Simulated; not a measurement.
MgO

Input

```
crystal:
  lattice:
    - [0.0, -2.13515, -2.13515]
    - [0.0, 2.13515, -2.13515]
    - [4.2703, 0.0, 0.0]
  atoms:
    - { symbol: Mg, position: [0.5439079222, 0.4560920778, 0.5] }
    - { symbol: Mg, position: [-0.0439079222, 0.0439079222, 0.0] }
    - { symbol: O, position: [0.4799739004, 0.5200260996, 0.0] }
    - { symbol: O, position: [0.0200260996, -0.0200260996, 0.5] }
basis:
  ecutwfc: 420
kpoints:
  mp_grid: { grid: [8, 8, 6] }
hamiltonian:
  xc: pbe
scf:
  occupations: { method: gaussian, width: 0.05 }
output:
  forces: true
  stress: true
  eigenvalues: true
  write_density: true
  write_potential: true
  elf: true
  volumetric_format: npy
```

Command:

```sh
dft run input.yaml --threads 2 --pin off --max-ram 5120MiB --backend cpu --events-out ev --progress --plain --runs-dir out
```

Below, planes, directions and counts refer to the conventional cell (a = 4.27 Å, b = 4.27 Å, c = 4.27 Å, α = 90.00°, β = 90.00°, γ = 90.00°).

Space group Cmcm; not relaxed (largest force 1.3 eV/Å).

The calculation used DFT PBE, scalar-relativistic, plane waves, PAW.

Q: Predict the valence pseudo-density and electron localisation function between the atoms.

A: Mg–O (2.03 Å): ρ is about 0.4 e/Å³ halfway; the ELF peaks at about 0.85 in the valence shell of O, 0.6 Å from its nucleus, and is about 0.35 at the midpoint: an ionic contact with no shared pair.
Mg–O (2.14 Å): ρ is about 0.32 e/Å³ halfway; the ELF peaks at about 0.85 in the valence shell of O, 0.6 Å from its nucleus, and is about 0.35 at the midpoint; a largely ionic contact.
Mg–O (2.24 Å): ρ at the midpoint is about 0.25 e/Å³; the ELF peaks at about 0.85 in the valence shell of O, 0.6 Å from its nucleus, and is about 0.30 at the midpoint (an ionic contact with no shared pair).

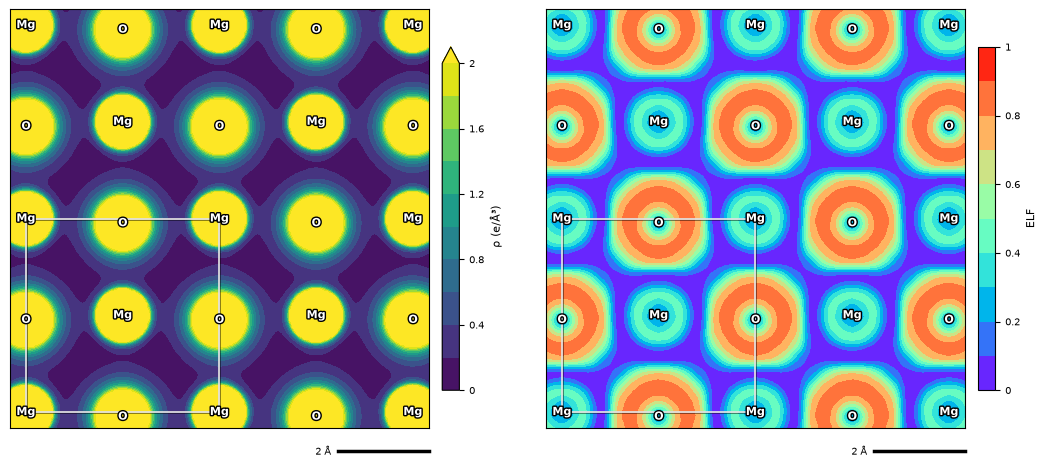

Computed valence pseudo-density and electron localisation function on the (001) plane of the conventional cell, in this order. 

Core electrons are frozen (PAW), and the valence fields are smoothed inside the atomic spheres.

The PBE single point behind this (4 atoms in its input) needed 2.1 s of wall time on 2 threads of Intel Xeon Platinum 8259CL (Skylake/Cascade Lake), with a peak memory of 0.37 GiB. The host was shared with other jobs. The program was a development build.
